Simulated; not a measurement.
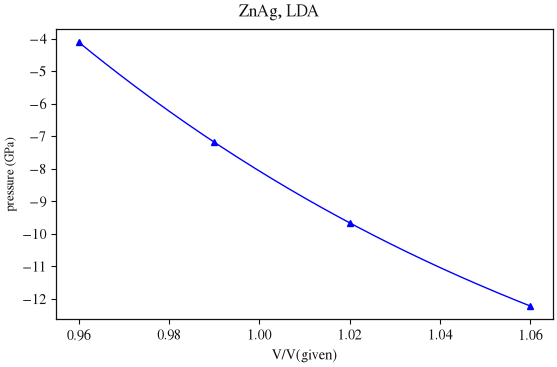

How it was computed, with an electronic-structure code: periodic Kohn-Sham DFT of a crystal at fixed atoms, scaled to the stated factor times the given cell; pressure positive in compression. Level: LDA.

```
       setting            value
        method  frozen-core PAW
    relativity           scalar
        k mesh         12×12×12
   occupations      Fermi–Dirac
smearing width          0.03 eV
   wave cutoff           420 eV
       PAW set           soft_2
```

The given structure:
```xyz
2
Lattice="3.1560 0.0000 0.0000 0.0000 3.1560 0.0000 0.0000 0.0000 3.1560" Properties=species:S:1:pos:R:3 pbc="T T T"
Zn    1.5780    1.5780    1.5780
Ag    0.0000    0.0000    0.0000
```

Figure. Pressure against V/V(given) for ZnAg, space group Pm-3m (No. 221).

V(given) is 15.72 Å³/atom.

The pressure falls from −4.109 GPa at V/V(given) 0.96 to −12.223 GPa at 1.06.

Keep in mind: PAW files made with PBE; the volumes run don't bracket the minimum of the energy, so any equilibrium value is extrapolated.

Run times: 4 timed runs behind this (inputs of 2 atoms) needed 4.2 to 5.7 s of wall time each, on one thread of Arm Neoverse V2. Launch command: `dft run input.yaml --threads 1 --pin off --max-ram 3072MiB --backend cpu --events-out ev --progress --plain --runs-dir out`. The hosts were shared, and the program was a development build.
